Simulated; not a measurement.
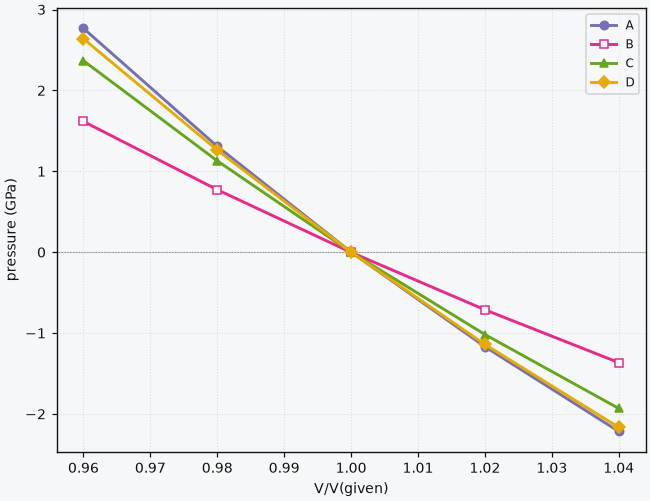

The plot gives the computed pressure against V/V(given), with one curve for each compound, for LaTe, LiH, PbS and PbSe (all in space group Fm-3m (No. 225)). The labels are replaced by letters.

How it was computed, with an electronic-structure code: plane-wave density functional theory, PAW datasets, Gaussian smearing 0.05 eV: equation of state, the given cell scaled in volume with shape and atoms relaxed at each volume (as far as symmetry leaves them free); third-order Birch-Murnaghan fit. Level: PBEsol, no spin polarisation.

| setting | value |
| --- | --- |
| PAW set | soft_2 |
| wave cutoff | 420 eV |

Which letter stands for which compound?

A: LaTe; B: LiH; C: PbSe; D: PbS.

Cost: 20 of the runs behind this (PBEsol single point; inputs of 2 atoms) took 0.41 to 6 s of wall time each (median 1.5 s), on 4 threads (processor not recorded). The program was a development build.
